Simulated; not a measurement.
## Ag: geometry relaxation (part 3 of 3)

The same run, continued: Ag (slab, 16 atoms in the cell); DFT PBE+D3(BJ), scalar-relativistic, plane waves, PAW, no spin polarisation; cutoff 420 eV, 5×5×1 k-mesh, Gaussian smearing of 0.1 eV. The structure derives from an entry of the Crystallography Open Database. The input holds or restrains some coordinates.

Geometry of the input (Å; fractional positions):
```
5.7606  0.0000  0.0000
0.0000  5.7606  0.0000
0.0000  0.0000  23.1101
Ag 0.2500  0.2500  0.3678
Ag 0.2500  0.7500  0.3678
Ag 0.7500  0.2500  0.3678
Ag 0.7500  0.7500  0.3678
Ag 0.5000  0.5000  0.4559
Ag 0.5000  0.0000  0.4559
Ag 0.0000  0.5000  0.4559
Ag 0.0000  0.0000  0.4559
Ag 0.7500  0.7500  0.5441
Ag 0.7500  0.2500  0.5441
Ag 0.2500  0.7500  0.5441
Ag 0.2500  0.2500  0.5441
Ag 0.0000  0.0000  0.6322
Ag 0.0000  0.5000  0.6322
Ag 0.5000  0.0000  0.6322
Ag 0.5000  0.5000  0.6322
```

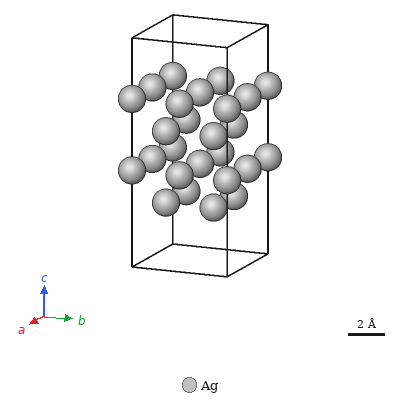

The geometry at step 3 of the log (spheres-only view of the cell of the calculation, with the vacuum cut short, seen slightly off an axis).

Trajectory as extended XYZ, continued
```
16
Lattice="5.7606 0.0000 0.0000 0.0000 5.7606 0.0000 0.0000 0.0000 23.1101" Properties=species:S:1:pos:R:3:forces:R:3 step=3 energy=-121452.18526
Ag    1.4402    1.4402    8.5000    0.0000   0.0000  -0.0124
Ag    1.4402    4.3205    8.5000    0.0000   0.0000  -0.0124
Ag    4.3205    1.4402    8.5000    0.0000   0.0000  -0.0124
Ag    4.3205    4.3205    8.5000    0.0000   0.0000  -0.0124
Ag    2.8803    2.8803   10.5367    0.0000   0.0000   0.0094
Ag    2.8803    0.0000   10.5367    0.0000   0.0000   0.0094
Ag    0.0000    2.8803   10.5367    0.0000   0.0000   0.0094
Ag    0.0000    0.0000   10.5367    0.0000   0.0000   0.0094
Ag    4.3205    4.3205   12.5962    0.0000   0.0000   0.0023
Ag    4.3205    1.4402   12.5962    0.0000   0.0000   0.0023
Ag    1.4402    4.3205   12.5962    0.0000   0.0000   0.0023
Ag    1.4402    1.4402   12.5962    0.0000   0.0000   0.0023
Ag    0.0000    0.0000   14.6365    0.0000   0.0000   0.0006
Ag    0.0000    2.8803   14.6365    0.0000   0.0000   0.0006
Ag    2.8803    0.0000   14.6365    0.0000   0.0000   0.0006
Ag    2.8803    2.8803   14.6365    0.0000   0.0000   0.0006
```

Results in brief

```json
{"quantity": "outcome", "value": "converged under the restraints of the input"}
{"quantity": "electrons treated", "value": "304"}
{"quantity": "free energy", "value": "−121452.1853 eV"}
{"quantity": "work function, top face", "value": "4.17 eV"}
{"quantity": "work function, bottom face", "value": "4.17 eV"}
{"quantity": "Fermi energy", "value": "3.568 eV"}
{"quantity": "gap on the k-point mesh", "value": "none (metallic)"}
{"quantity": "final volume", "value": "766.90 Å³"}
{"quantity": "work function (upper face)", "value": "4.17 eV"}
{"quantity": "largest force (length of the vector) at the end, held atoms and coordinates included", "value": "0.012 eV/Å"}
{"quantity": "hardware", "value": "8 threads of Intel Xeon (Sapphire Rapids), 64 GiB of memory available, shared host"}
{"quantity": "wall time", "value": "28 s (CPU time 3.5 min)"}
{"quantity": "peak memory", "value": "3.7 GiB"}
```

Warnings of the run: the exchange-correlation potential is rough where the density is thin.
